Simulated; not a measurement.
**GaAs: geometry relaxation (part 2 of 2)**

GaAs (P6₃mc, 4 atoms in the cell); DFT PBE, scalar-relativistic, plane waves, PAW, no spin polarisation; cutoff 420 eV, 12×12×6 k-mesh, Gaussian smearing of 0.02 eV. The structure derives from a Materials Project entry.

Geometry of the input (Å; fractional positions):
```
3.9936  0.0000  0.0000
-1.9968  3.4586  0.0000
0.0000  0.0000  6.5861
Ga 0.3333  0.6667  1.0000
Ga 0.6667  0.3333  0.5000
As 0.3333  0.6667  0.3740
As 0.6667  0.3333  0.8740
```

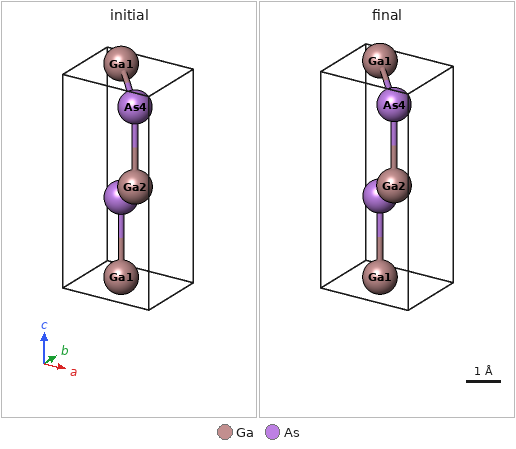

**Figure 1.** Before (left) and after (right) the relaxation, at one scale (ball-and-stick view of the cell of the calculation, seen slightly off an axis). The atoms keep their places relative to the cell (all moves are under 0.005 Å). The drawn cell changes as follows: a = b 3.994 → 4.049 Å (+1.4 %), c 6.586 → 6.673 Å (+1.3 %); the volume changes by +4.2 %. Among the contacts that change: Ga1–As4 2.450 → 2.484 Å, Ga1–As3 2.463 → 2.497 Å. The space group stays P6_3mc (No. 186). The energy falls by 31.0 meV per cell of the calculation in 2 geometry steps. Largest force component: 0.012 eV/Å at the start, 0.002 eV/Å at the end. The pressure goes from 2.76 to 0.03 GPa. A last SCF at the same geometry on a re-selected plane-wave basis shifts the energy by −0.8 meV per cell of the calculation. (Atoms are counted from 1 in the order of the input.)

```
basis re-selected at this cell: Δ(F+E_penalty+E_count) = -7.958e-4 eV, ΔP = +0.001 GPa vs the last step (what re-selecting the basis moved, of the pressure what is left beyond the Pulay correction that the steps carried, after the strain that the cell walked since its last selection, with what the two solves' SCF thresholds leave and, on support functions, any second-order correction that the steps lacked; it is no measure of the basis error at this ecutwfc). The dense FFT grid was sized anew with the basis: this SCF ran on 30×30×45 points, the steps before it on 27×27×45, so part of this shift can come from that change (see relax.cell in the input reference). This SCF's stress stands 4.09e-2 GPa from its target on what of the cell is left free (relax.cell.stress_tol is 5.00e-2 GPa) and its largest allowed force component is 1.98e-3 eV/Å (relax.f_tol is 5.00e-3 eV/Å): within both
SCF converged after 8 iterations
Free energy (F): -17279.673901 eV
Harris-Foulkes:  -17279.673901 eV  (|F-HF|=8.73e-11)
Internal energy: -17279.673901 eV  (E = F + TS)
E sigma→0 (E₀):  -17279.673901 eV
Fermi energy:    7.730271 eV
--- Per-component energies (eV) ---
  E_band       = -654.319092
  E_kinetic    = 436.457617
  E_local      = -7983.012564  (includes V_loc(G=0)·N_el)
  E_nonlocal   = -491.398010
  E_hartree    = 4008.473437
  E_xc         = -295.643010
  E_vxc        = -273.241976  (∫ρ·V_xc dr)
  E_paw        = -7649.040735  (= ΣΔE_a)
  E_vpaw       = -360.071047  (= ΣTr[D̂ρ^β])
  E_aug_tail   = -0.000194  (compensation charges beyond the density's cutoff)
  E_ewald      = -5305.510441
  E_smearing   = -0.000000  (= −TS)
  E_closure    = 0.000000  (closes the sum)
  Σ components = -17279.673901   (vs F -17279.673901, Δ=0.00e0)
--- Forces (eV/Å), atoms counted from 1 ---
  atom   1  Ga     0.00000000    -0.00000000     0.00197981
  atom   2  Ga     0.00000000     0.00000000     0.00197981
  atom   3  As     0.00000000    -0.00000000    -0.00197974
  atom   4  As     0.00000000     0.00000000    -0.00197974
  max |Σ_I F_I| component: 1.41e-7 eV/Å
--- Stress (GPa, compression-positive) ---
        0.027989      -0.000000      -0.000000
        0.000000       0.027989      -0.000000
        0.000000      -0.000000       0.040860
  P = ⅓ Tr σ = 0.0323 GPa (0.323 kbar)
--- Band table (eV; the first three rows and the last of 76) ---
  k-point 0: bands = ["-27.5302", "-27.5300", "-27.5278", "-27.5278", "-27.5274", "-27.5274", "-27.5203", "-27.5203", "-27.5198", "-27.5198", "-7.2238", "-7.1577", "-7.1552", "-7.1552", "-7.1443", "-7.1443", "-7.0955", "-7.0955", "-7.0849", "-7.0849", "-4.8521", "-3.2443", "1.1650", "6.4627", "6.4627", "7.4692", "7.6412", "7.6412", "7.8178", "8.2551", "11.1350", "11.1350", "11.4838", "12.9654"]
  k-point 1: bands = ["-27.5302", "-27.5300", "-27.5278", "-27.5278", "-27.5274", "-27.5274", "-27.5202", "-27.5202", "-27.5198", "-27.5198", "-7.2196", "-7.1625", "-7.1547", "-7.1547", "-7.1452", "-7.1452", "-7.0946", "-7.0946", "-7.0855", "-7.0855", "-4.7767", "-3.4129", "1.4851", "6.2149", "6.5250", "6.5250", "7.5368", "7.5368", "8.3399", "8.8500", "11.2393", "11.2393", "11.4364", "12.7901"]
  k-point 2: bands = ["-27.5302", "-27.5301", "-27.5277", "-27.5277", "-27.5275", "-27.5275", "-27.5201", "-27.5201", "-27.5199", "-27.5199", "-7.2081", "-7.1752", "-7.1529", "-7.1529", "-7.1475", "-7.1475", "-7.0924", "-7.0924", "-7.0872", "-7.0872", "-4.5567", "-3.7973", "2.3193", "4.7982", "6.7036", "6.7036", "7.2784", "7.2784", "8.5861", "9.2432", "11.5213", "11.5213", "11.9642", "12.3825"]
  k-point 75: bands = ["-27.5295", "-27.5295", "-27.5275", "-27.5275", "-27.5273", "-27.5273", "-27.5197", "-27.5197", "-27.5197", "-27.5197", "-7.2368", "-7.2368", "-7.1315", "-7.1315", "-7.1297", "-7.1297", "-7.0927", "-7.0927", "-7.0921", "-7.0921", "-2.6913", "-2.6913", "1.1050", "1.1050", "4.0110", "4.0110", "5.9920", "5.9920", "9.6416", "9.6416", "12.3971", "12.3971", "13.6873", "13.6873"]
--- Relaxed structure (3 steps of the walk, 3 accepted, 1 SCFs on fresh bases) ---
  F+E_penalty+E_count = -17279.67390053 eV   max|allowed force component| = 1.980e-3 eV/Å   (the final SCF, on the basis selected at the relaxed cell)
  cell:  # Å, volume = 94.7522 Å³
    - [4.049201775002239, 0.0, 0.0]
    - [-2.0246008875011197, 3.5067116022009794, 0.0]
    - [0.0, -3.7605030602850086e-34, 6.672978219325003]
  atoms:
    - { symbol: Ga, position: [0.3333333333333333, 0.6666666666666666, 0.9999088536256974] }
    - { symbol: Ga, position: [0.6666666666666665, 0.3333333333333333, 0.4999088536256974] }
    - { symbol: As, position: [0.3333333333333333, 0.6666666666666666, 0.37409114637430263] }
    - { symbol: As, position: [0.6666666666666665, 0.3333333333333333, 0.8740911463743026] }
```

## Trajectory as extended XYZ (Å, eV, eV/Å), 4 frames, from step=1 to step=4
```
4
Lattice="3.9936 0.0000 0.0000 -1.9968 3.4586 0.0000 0.0000 0.0000 6.5861" Properties=species:S:1:pos:R:3:forces:R:3 step=1 energy=-17279.64216 pressure_GPa=2.76
Ga    0.0000    2.3057    6.5860    0.0000   0.0000   0.0121
Ga    1.9968    1.1528    3.2929    0.0000   0.0000   0.0121
As    0.0000    2.3057    2.4633    0.0000   0.0000  -0.0121
As    1.9968    1.1528    5.7564    0.0000   0.0000  -0.0121
4
Lattice="4.0395 0.0000 0.0000 -2.0198 3.4983 0.0000 0.0000 0.0000 6.6610" Properties=species:S:1:pos:R:3:forces:R:3 step=2 energy=-17279.67233 pressure_GPa=0.44
Ga    0.0000    2.3322    6.6608    0.0000   0.0000   0.0023
Ga    2.0198    1.1661    3.3303    0.0000   0.0000   0.0023
As    0.0000    2.3322    2.4915    0.0000   0.0000  -0.0023
As    2.0198    1.1661    5.8220    0.0000   0.0000  -0.0023
4
Lattice="4.0492 0.0000 0.0000 -2.0246 3.5067 0.0000 0.0000 0.0000 6.6730" Properties=species:S:1:pos:R:3:forces:R:3 step=3 energy=-17279.67311 pressure_GPa=0.03
Ga    0.0000    2.3378    6.6724    0.0000   0.0000   0.0020
Ga    2.0246    1.1689    3.3359    0.0000   0.0000   0.0020
As    0.0000    2.3378    2.4963    0.0000   0.0000  -0.0020
As    2.0246    1.1689    5.8328    0.0000   0.0000  -0.0020
4
Lattice="4.0492 0.0000 0.0000 -2.0246 3.5067 0.0000 0.0000 0.0000 6.6730" Properties=species:S:1:pos:R:3:forces:R:3 step=4 energy=-17279.67390 pressure_GPa=0.03
Ga    0.0000    2.3378    6.6724    0.0000   0.0000   0.0020
Ga    2.0246    1.1689    3.3359    0.0000   0.0000   0.0020
As    0.0000    2.3378    2.4963    0.0000   0.0000  -0.0020
As    2.0246    1.1689    5.8328    0.0000   0.0000  -0.0020
```

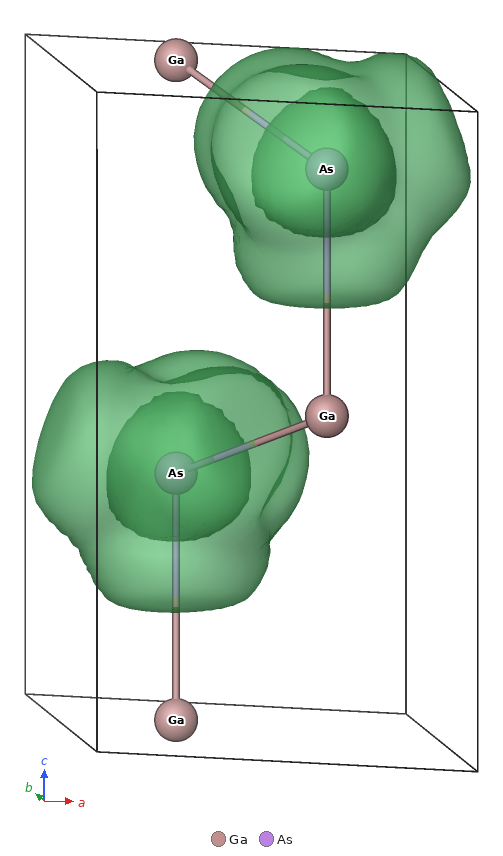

**Figure 2.** Isosurface of the ELF at 0.6 (green), seen slightly off an axis. Core shells and regions of very low density are left out. Sticks mark near contacts. The outline is the cell set on symmetry axes. Profiles from the grid: Ga–As (2.48 Å): the ELF peaks at about 0.80 between the atoms, which marks a shared electron pair. The plotted fields are those of the smooth pseudo-waves, so they aren't physical inside the PAW spheres.

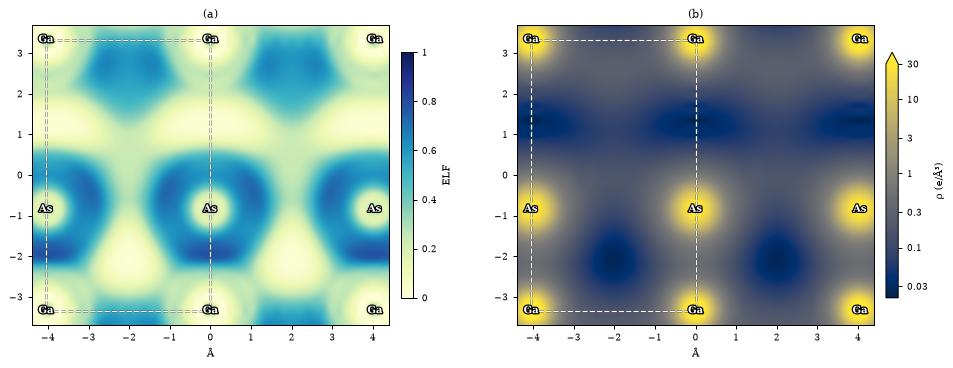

**Figure 3.** (a) ELF; (b) valence charge density (pseudo) on the (100) plane of the conventional cell. The section cuts through Ga and As sites. Ga–As (2.50 Å): the density is about 0.45 e/Å³ at the midpoint; the ELF peaks at about 0.80 between the atoms (localised, shared-pair bonding). Away from the nuclei the density in this plane falls to 0.02 e/Å³ at its lowest. The strong features right at Ga lie inside the PAW spheres (semicore, d or f shells) and say nothing about bonding.

A run of the PBE cell relaxation behind this (4 atoms in its input) took 1.7 min of wall time on one thread of Arm Neoverse V1. The command was `dft run input.yaml --threads 1 --pin off --max-ram 2560MiB --backend cpu --events-out ev --progress --plain --runs-dir out`. The host was shared, so the time is rough. The program was a development build.
